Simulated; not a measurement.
## Geometry relaxation, with input and output: Zn15CuS16 (part 2 of 3)

The same run, continued: Zn15CuS16 (defect cell, 32 atoms in the cell); DFT PBE, scalar-relativistic, plane waves, PAW, spin-polarised; cutoff 420 eV, 2×2×2 k-mesh, Gaussian smearing of 0.01 eV, collinear spins. The structure derives from a Materials Project entry. It belongs to a series of runs on one base structure; here: Cu on a Zn site (a), charge +0, atoms relaxed at the host's cell.

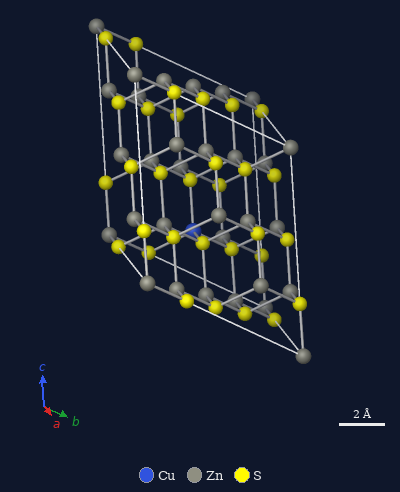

The geometry at step 3 of the log (ball-and-stick view of the cell of the calculation, seen slightly off an axis).

### Output, continued
```
--- Forces (eV/Å), atoms counted from 1 ---
  atom   1  Cu    -0.00000000    -0.00000000     0.00000000
  atom   2  Zn    -0.00043741    -0.00001237     0.00001237
  atom   3  Zn     0.00001237     0.00043741     0.00001237
  atom   4  Zn    -0.00000000    -0.00000000    -0.00000000
  atom   5  Zn    -0.00001237     0.00001237    -0.00043741
  atom   6  Zn    -0.00000000     0.00000000    -0.00000000
  atom   7  Zn    -0.00043741     0.00001237    -0.00001237
  atom   8  Zn    -0.00001237    -0.00043741     0.00001237
  atom   9  Zn     0.00043741     0.00001237     0.00001237
  atom  10  Zn    -0.00001237     0.00043741    -0.00001237
  atom  11  Zn     0.00001237     0.00001237     0.00043741
  atom  12  Zn     0.00000000     0.00000000    -0.00000000
  atom  13  Zn    -0.00001237    -0.00001237     0.00043741
  atom  14  Zn     0.00043741    -0.00001237    -0.00001237
  atom  15  Zn     0.00001237    -0.00043741    -0.00001237
  atom  16  Zn     0.00001237    -0.00001237    -0.00043741
  atom  17  S      0.00335962    -0.00335962    -0.00335962
  atom  18  S     -0.00104996     0.00164634    -0.00104996
  atom  19  S     -0.00164634     0.00104996    -0.00104996
  atom  20  S      0.00164634     0.00104996     0.00104996
  atom  21  S     -0.00335962     0.00335962    -0.00335962
  atom  22  S     -0.00104996    -0.00164634     0.00104996
  atom  23  S     -0.00104996    -0.00104996     0.00164634
  atom  24  S     -0.00335962    -0.00335962     0.00335962
  atom  25  S      0.00335962     0.00335962     0.00335962
  atom  26  S      0.00104996     0.00104996     0.00164634
  atom  27  S     -0.00164634    -0.00104996     0.00104996
  atom  28  S     -0.00104996     0.00104996    -0.00164634
  atom  29  S      0.00104996     0.00164634     0.00104996
  atom  30  S      0.00164634    -0.00104996    -0.00104996
  atom  31  S      0.00104996    -0.00164634    -0.00104996
  atom  32  S      0.00104996    -0.00104996    -0.00164634
  max |Σ_I F_I| component: 1.52e-18 eV/Å
--- Band table (eV) ---
  k-point 0 ↑: bands = ["-106.2744", "-63.6467", "-63.6467", "-63.6467", "-7.0490", "-7.0490", "-7.0490", "-7.0428", "-6.4330", "-6.4330", "-6.4330", "-6.4317", "-6.4317", "-6.4313", "-6.4313", "-6.4313", "-6.4274", "-6.4274", "-6.4274", "-6.4268", "-0.6609", "-0.6609", "-0.6609", "-0.6561", "-0.6517", "-0.6517", "-0.6517", "-0.6487", "-0.6487", "-0.6374", "-0.6374", "-0.6374", "-0.6279", "-0.6279", "-0.6279", "-0.6279", "-0.6279", "-0.6279", "-0.6131", "-0.5845",
      "-0.5845", "-0.5743", "-0.5743", "-0.5743", "-0.5039", "-0.5039", "-0.5039", "-0.5002", "-0.5002", "-0.5002", "-0.4968", "-0.4893", "-0.4893", "-0.4321", "-0.4321", "-0.4321", "-0.3889", "-0.3889", "-0.3889", "-0.3884", "-0.3884", "-0.3884", "-0.3744", "-0.3597", "-0.3597", "-0.2529", "-0.2529", "-0.2529", "-0.2424", "-0.2424", "-0.2424", "-0.2294", "-0.2294", "-0.2294", "-0.2258", "-0.2258", "-0.2031", "-0.2031", "-0.2031", "-0.2021",
      "-0.2021", "-0.2021", "-0.2016", "-0.1577", "-0.1577", "-0.1577", "-0.0981", "-0.0981", "-0.0843", "-0.0843", "-0.0843", "-0.0833", "-0.0833", "-0.0833", "-0.0681", "1.0516", "1.0516", "1.0516", "1.1227", "1.1227", "1.1625", "1.1625", "1.1625", "1.1686", "1.1686", "1.1686", "1.4393", "2.3884", "2.3884", "2.3884", "2.8298", "2.8579", "2.8579", "2.9824", "2.9824", "2.9824", "3.2247", "3.2247", "3.2247", "3.2295",
      "3.2295", "3.2295", "3.2823", "3.5277", "3.5277", "3.5277", "3.7635", "3.7635", "3.9834", "3.9834", "3.9834", "4.0073", "4.0073", "4.0073", "4.0127", "4.2693", "4.2693", "4.3505", "4.3505", "4.3505", "5.0783", "5.0783", "5.0783", "5.1311", "5.1311", "5.4547", "5.4547", "5.4547", "8.9536", "8.9536", "8.9536", "9.0810", "9.8728", "9.8728", "9.8728", "9.8754", "9.8754", "9.8754", "9.8798", "9.8798",
      "9.9322", "9.9322", "9.9322", "10.2152", "11.4134", "11.4134", "11.4134", "11.4615", "11.4615", "11.4615", "11.4866", "11.4866", "11.5449", "11.5449", "11.5449", "11.9848", "12.4201", "12.4201", "12.4201", "12.5406", "12.5458"]
  k-point 1 ↑: bands = ["-106.2744", "-63.6467", "-63.6467", "-63.6467", "-7.3014", "-6.8214", "-6.8198", "-6.8198", "-6.8179", "-6.5814", "-6.5814", "-6.5803", "-6.5764", "-6.4727", "-6.3623", "-6.3614", "-6.3614", "-6.3607", "-6.2686", "-6.2686", "-0.7209", "-0.7165", "-0.6812", "-0.6812", "-0.6770", "-0.6753", "-0.6595", "-0.6595", "-0.6402", "-0.6338", "-0.6004", "-0.6004", "-0.6003", "-0.5966", "-0.5908", "-0.5908", "-0.5896", "-0.5872", "-0.5858", "-0.5858",
      "-0.5840", "-0.5821", "-0.5655", "-0.5641", "-0.5641", "-0.5555", "-0.5477", "-0.5235", "-0.5235", "-0.5170", "-0.5035", "-0.4833", "-0.4833", "-0.4358", "-0.4358", "-0.4122", "-0.3703", "-0.3650", "-0.3650", "-0.3209", "-0.3195", "-0.3131", "-0.3131", "-0.3003", "-0.2881", "-0.2702", "-0.2702", "-0.2693", "-0.2613", "-0.2600", "-0.2515", "-0.2515", "-0.2444", "-0.2442", "-0.2382", "-0.2382", "-0.2361", "-0.2344", "-0.2256", "-0.2159",
      "-0.2104", "-0.2104", "-0.2025", "-0.2009", "-0.1961", "-0.1869", "-0.1798", "-0.1764", "-0.1764", "-0.0634", "-0.0634", "-0.0522", "-0.0154", "0.0265", "0.0265", "0.9226", "0.9226", "0.9640", "0.9932", "1.0357", "1.0653", "1.1523", "1.1523", "1.1557", "1.2261", "1.6974", "2.1652", "2.1652", "2.3579", "2.3946", "2.5562", "2.5779", "2.6299", "2.6299", "2.9101", "3.0042", "3.0042", "3.0495", "3.2320", "3.2320",
      "3.2857", "3.3857", "3.6863", "3.6975", "3.6975", "3.8553", "3.8692", "3.8692", "3.9006", "3.9414", "3.9649", "3.9649", "4.0045", "4.1887", "4.2035", "4.2035", "4.3141", "4.6292", "4.6675", "4.6690", "4.6690", "4.6849", "4.8485", "4.9050", "4.9050", "5.1778", "5.3973", "5.3973", "8.7648", "9.3388", "9.5481", "9.5481", "9.5572", "9.6487", "9.8946", "9.8946", "9.9005", "10.1753", "10.1921", "10.1921",
      "10.2848", "10.3689", "10.5132", "10.7135", "10.7307", "10.7307", "10.9400", "10.9587", "11.0250", "11.0250", "11.1208", "11.3127", "11.7652", "11.7932", "11.7932", "12.0062", "12.1025", "12.1025", "12.1135", "12.2079", "12.5685"]
  k-point 0 ↓: bands = ["-105.8663", "-63.2487", "-63.2487", "-63.2487", "-7.0268", "-7.0268", "-7.0268", "-6.9866", "-6.4166", "-6.4166", "-6.4166", "-6.4161", "-6.4161", "-6.4158", "-6.4158", "-6.4158", "-6.3793", "-6.3453", "-6.3453", "-6.3453", "-0.6536", "-0.6536", "-0.6536", "-0.6509", "-0.6463", "-0.6463", "-0.6463", "-0.6445", "-0.6445", "-0.6322", "-0.6322", "-0.6322", "-0.6237", "-0.6237", "-0.6237", "-0.6214", "-0.6214", "-0.6214", "-0.6021", "-0.5762",
      "-0.5762", "-0.5680", "-0.5680", "-0.5680", "-0.4995", "-0.4995", "-0.4995", "-0.4933", "-0.4924", "-0.4924", "-0.4924", "-0.4826", "-0.4826", "-0.4225", "-0.4225", "-0.4225", "-0.3848", "-0.3848", "-0.3848", "-0.3845", "-0.3845", "-0.3845", "-0.3666", "-0.3550", "-0.3550", "-0.2485", "-0.2485", "-0.2485", "-0.2398", "-0.2398", "-0.2398", "-0.2261", "-0.2261", "-0.2261", "-0.2228", "-0.2228", "-0.2007", "-0.2007", "-0.2007", "-0.1989",
      "-0.1988", "-0.1988", "-0.1988", "-0.1508", "-0.1508", "-0.1508", "-0.0929", "-0.0929", "-0.0796", "-0.0796", "-0.0796", "-0.0789", "-0.0789", "-0.0789", "-0.0601", "1.0770", "1.0770", "1.0770", "1.1379", "1.1379", "1.1771", "1.1771", "1.1771", "1.1818", "1.1818", "1.1818", "1.5030", "2.5090", "2.5090", "2.5090", "2.8557", "2.9246", "2.9246", "3.0472", "3.0472", "3.0472", "3.2449", "3.2449", "3.2449", "3.2504",
      "3.2504", "3.2504", "3.3100", "3.6217", "3.6217", "3.6217", "3.8233", "3.8233", "4.0069", "4.0069", "4.0069", "4.0207", "4.0270", "4.0270", "4.0270", "4.3731", "4.3731", "4.4671", "4.4671", "4.4671", "5.0967", "5.0967", "5.0967", "5.1606", "5.1606", "5.6432", "5.6432", "5.6432", "8.9654", "8.9654", "8.9654", "9.0980", "9.8827", "9.8827", "9.8827", "9.8828", "9.8828", "9.8828", "9.8947", "9.8947",
      "9.9505", "9.9505", "9.9505", "10.2381", "11.4315", "11.4315", "11.4315", "11.4721", "11.4721", "11.4721", "11.4971", "11.4971", "11.5691", "11.5691", "11.5691", "12.0384", "12.4360", "12.4360", "12.4360", "12.5538", "12.5538"]
  k-point 1 ↓: bands = ["-105.8663", "-63.2487", "-63.2487", "-63.2487", "-7.2718", "-6.8066", "-6.7897", "-6.7897", "-6.7713", "-6.5512", "-6.5491", "-6.5491", "-6.5400", "-6.4361", "-6.3466", "-6.3291", "-6.3291", "-6.2996", "-6.2263", "-6.2263", "-0.7141", "-0.7107", "-0.6758", "-0.6758", "-0.6723", "-0.6663", "-0.6532", "-0.6532", "-0.6336", "-0.6287", "-0.5949", "-0.5949", "-0.5948", "-0.5930", "-0.5855", "-0.5855", "-0.5830", "-0.5816", "-0.5803", "-0.5803",
      "-0.5796", "-0.5743", "-0.5599", "-0.5577", "-0.5577", "-0.5476", "-0.5405", "-0.5170", "-0.5170", "-0.5072", "-0.4978", "-0.4772", "-0.4772", "-0.4289", "-0.4289", "-0.4055", "-0.3642", "-0.3573", "-0.3573", "-0.3147", "-0.3119", "-0.3091", "-0.3091", "-0.2969", "-0.2842", "-0.2666", "-0.2666", "-0.2643", "-0.2590", "-0.2569", "-0.2482", "-0.2482", "-0.2420", "-0.2401", "-0.2348", "-0.2348", "-0.2340", "-0.2312", "-0.2224", "-0.2134",
      "-0.2073", "-0.2073", "-0.1992", "-0.1981", "-0.1916", "-0.1843", "-0.1756", "-0.1717", "-0.1717", "-0.0559", "-0.0559", "-0.0435", "-0.0105", "0.0321", "0.0321", "0.9435", "0.9435", "0.9817", "1.0050", "1.0499", "1.0785", "1.1683", "1.1688", "1.1688", "1.2769", "1.7298", "2.2502", "2.2502", "2.4195", "2.4491", "2.5766", "2.6123", "2.6600", "2.6600", "3.0352", "3.0775", "3.0960", "3.0960", "3.3194", "3.3194",
      "3.3675", "3.4905", "3.7248", "3.7248", "3.7687", "3.8713", "3.8923", "3.8923", "3.9219", "3.9636", "3.9803", "3.9803", "4.0694", "4.2425", "4.2862", "4.2862", "4.3806", "4.6812", "4.6917", "4.6917", "4.7045", "4.7086", "4.9175", "4.9606", "4.9606", "5.4097", "5.5800", "5.5800", "8.7835", "9.3487", "9.5623", "9.5623", "9.5722", "9.6605", "9.9079", "9.9079", "9.9148", "10.1863", "10.2104", "10.2104",
      "10.3001", "10.3835", "10.5336", "10.7255", "10.7451", "10.7451", "10.9554", "10.9663", "11.0415", "11.0415", "11.1516", "11.3320", "11.7768", "11.8105", "11.8105", "12.0392", "12.1137", "12.1137", "12.1294", "12.2389", "12.5793"]
--- Relaxed structure (3 steps of the walk, 3 accepted, 0 SCFs on fresh bases) ---
  F+E_penalty+E_count = -70868.01167137 eV   max|allowed force component| = 3.360e-3 eV/Å
  atoms:
    - { symbol: Cu, position: [0.25, 0.5, 0.25] }
    - { symbol: Zn, position: [0.49963819331140663, 0.5000000000000001, 0.0017085370296582487] }
    - { symbol: Zn, position: [0.2500000000000001, 0.7496381933114067, 0.001708537029658258] }
    - { symbol: Zn, position: [0.75, 0.5, 0.75] }
    - { symbol: Zn, position: [0.49829146297034177, 0.7482914629703419, 0.7479296562817483] }
    - { symbol: Zn, position: [0.25, 0.0, 0.75] }
    - { symbol: Zn, position: [0.001708537029658249, 0.5000000000000001, 0.49963819331140663] }
    - { symbol: Zn, position: [0.7479296562817483, 0.7482914629703419, 0.49829146297034177] }
    - { symbol: Zn, position: [0.49829146297034177, -0.0020703437182517117, 0.49829146297034177] }
    - { symbol: Zn, position: [0.25, 0.2517085370296583, 0.4996381933114066] }
    - { symbol: Zn, position: [0.001708537029658258, 0.7496381933114067, 0.2500000000000001] }
    - { symbol: Zn, position: [0.75, 0.0, 0.25] }
    - { symbol: Zn, position: [0.4996381933114066, 0.2517085370296583, 0.25] }
    - { symbol: Zn, position: [0.00036180668859346296, 0.002070343718251712, 0.00036180668859346317] }
    - { symbol: Zn, position: [0.7520703437182517, 0.2503618066885934, 0.0003618066885934801] }
    - { symbol: Zn, position: [0.0003618066885934801, 0.2503618066885934, 0.7520703437182517] }
    - { symbol: S, position: [0.004059037837038357, 0.25405903783703837, 0.004059037837038357] }
    - { symbol: S, position: [0.2500000000000001, 0.2502398447760983, 0.7499240388119052] }
    - { symbol: S, position: [0.0002398447760981609, 0.5000000000000001, 0.7499240388119051] }
    - { symbol: S, position: [0.49976015522390177, 0.2496841940358068, 0.49976015522390177] }
    - { symbol: S, position: [0.25, 0.5, 0.49594096216296163] }
    - { symbol: S, position: [-0.0003158059641932137, 0.7497601552239018, 0.4997601552239018] }
    - { symbol: S, position: [0.7499240388119052, 0.2502398447760983, 0.2500000000000001] }
    - { symbol: S, position: [0.49594096216296163, 0.5, 0.25] }
    - { symbol: S, position: [0.24999999999999994, 0.7459409621629616, 0.24999999999999994] }
    - { symbol: S, position: [0.0002398447760981609, -7.596118809505281e-5, 0.25] }
    - { symbol: S, position: [0.7499240388119051, 0.5000000000000001, 0.0002398447760981609] }
    - { symbol: S, position: [0.4997601552239018, 0.7497601552239018, -0.0003158059641932137] }
    - { symbol: S, position: [0.25, -7.596118809505281e-5, 0.0002398447760981609] }
    - { symbol: S, position: [0.7500759611880949, 0.7503158059641931, 0.7500759611880949] }
    - { symbol: S, position: [0.5003158059641932, 7.596118809505281e-5, 0.750075961188095] }
    - { symbol: S, position: [0.750075961188095, 7.596118809505281e-5, 0.5003158059641932] }
--- Löwdin populations: 32 sites ---
  site symbol       q [e]    m [muB]
     0     Cu     18.2475     0.3036
     1     Zn     10.7287     0.0013
     2     Zn     10.7287     0.0013
     3     Zn     10.7291     0.0004
     4     Zn     10.7287     0.0013
     5     Zn     10.7291     0.0004
     6     Zn     10.7287     0.0013
     7     Zn     10.7287     0.0013
     8     Zn     10.7287     0.0013
     9     Zn     10.7287     0.0013
    10     Zn     10.7287     0.0013
    11     Zn     10.7291     0.0004
    12     Zn     10.7287     0.0013
    13     Zn     10.7287     0.0013
    14     Zn     10.7287     0.0013
    15     Zn     10.7287     0.0013
    16      S      6.9755     0.1159
    17      S      7.0694     0.0175
    18      S      7.0694     0.0175
    19      S      7.0694     0.0175
    20      S      6.9755     0.1159
    21      S      7.0694     0.0175
    22      S      7.0694     0.0175
    23      S      6.9755     0.1159
    24      S      6.9755     0.1159
    25      S      7.0694     0.0175
    26      S      7.0694     0.0175
    27      S      7.0694     0.0175
    28      S      7.0694     0.0175
    29      S      7.0694     0.0175
    30      S      7.0694     0.0175
    31      S      7.0694     0.0175
  spilling = 0.010460 (of n_electrons = 295.000000)
```

### File populations.tsv
```
# site	symbol	l	j	q_up	q_dn
# orbitals = lowdin
# n_electrons = 295.000000
# spilling = 0.010460
0	Cu	0_3S	-	0.998935	0.998951
0	Cu	0_4S	-	0.317355	0.319596
0	Cu	1_3P	-	2.999641	2.999416
0	Cu	2_3D	-	4.959619	4.653994
1	Zn	0_4S	-	0.376294	0.377593
1	Zn	2_3D	-	4.988707	4.986080
2	Zn	0_4S	-	0.376294	0.377593
2	Zn	2_3D	-	4.988707	4.986080
3	Zn	0_4S	-	0.376187	0.376967
3	Zn	2_3D	-	4.988565	4.987404
4	Zn	0_4S	-	0.376294	0.377593
4	Zn	2_3D	-	4.988707	4.986080
5	Zn	0_4S	-	0.376187	0.376967
5	Zn	2_3D	-	4.988565	4.987404
6	Zn	0_4S	-	0.376294	0.377593
6	Zn	2_3D	-	4.988707	4.986080
7	Zn	0_4S	-	0.376294	0.377593
7	Zn	2_3D	-	4.988707	4.986080
8	Zn	0_4S	-	0.376294	0.377593
8	Zn	2_3D	-	4.988707	4.986080
9	Zn	0_4S	-	0.376294	0.377593
9	Zn	2_3D	-	4.988707	4.986080
10	Zn	0_4S	-	0.376294	0.377593
10	Zn	2_3D	-	4.988707	4.986080
11	Zn	0_4S	-	0.376187	0.376967
11	Zn	2_3D	-	4.988565	4.987404
12	Zn	0_4S	-	0.376294	0.377593
12	Zn	2_3D	-	4.988707	4.986080
13	Zn	0_4S	-	0.376294	0.377593
13	Zn	2_3D	-	4.988707	4.986080
14	Zn	0_4S	-	0.376294	0.377593
14	Zn	2_3D	-	4.988707	4.986080
15	Zn	0_4S	-	0.376294	0.377593
15	Zn	2_3D	-	4.988707	4.986080
16	S	0_3S	-	0.925464	0.923449
16	S	1_3P	-	2.620280	2.506348
17	S	0_3S	-	0.930782	0.930782
17	S	1_3P	-	2.612681	2.595180
18	S	0_3S	-	0.930782	0.930782
18	S	1_3P	-	2.612681	2.595180
19	S	0_3S	-	0.930782	0.930782
19	S	1_3P	-	2.612681	2.595180
20	S	0_3S	-	0.925464	0.923449
20	S	1_3P	-	2.620280	2.506348
21	S	0_3S	-	0.930782	0.930782
21	S	1_3P	-	2.612681	2.595180
22	S	0_3S	-	0.930782	0.930782
22	S	1_3P	-	2.612681	2.595180
23	S	0_3S	-	0.925464	0.923449
23	S	1_3P	-	2.620280	2.506348
24	S	0_3S	-	0.925464	0.923449
24	S	1_3P	-	2.620280	2.506348
25	S	0_3S	-	0.930782	0.930782
25	S	1_3P	-	2.612681	2.595180
26	S	0_3S	-	0.930782	0.930782
26	S	1_3P	-	2.612681	2.595180
27	S	0_3S	-	0.930782	0.930782
27	S	1_3P	-	2.612681	2.595180
28	S	0_3S	-	0.930782	0.930782
28	S	1_3P	-	2.612681	2.595180
29	S	0_3S	-	0.930782	0.930782
29	S	1_3P	-	2.612681	2.595180
30	S	0_3S	-	0.930782	0.930782
30	S	1_3P	-	2.612681	2.595180
31	S	0_3S	-	0.930782	0.930782
31	S	1_3P	-	2.612681	2.595180
```

Timing: the PBE relaxation behind this (32 atoms in its input) took 2.1 min on 4 threads of Arm Neoverse V1, with a peak memory of 2.4 GiB. Launch command: `dft run input.yaml --threads 4 --pin off --max-ram 6144MiB --backend cpu --events-out ev --progress --plain --runs-dir out`. The machine was shared, so the time is rough. The program was a development build.
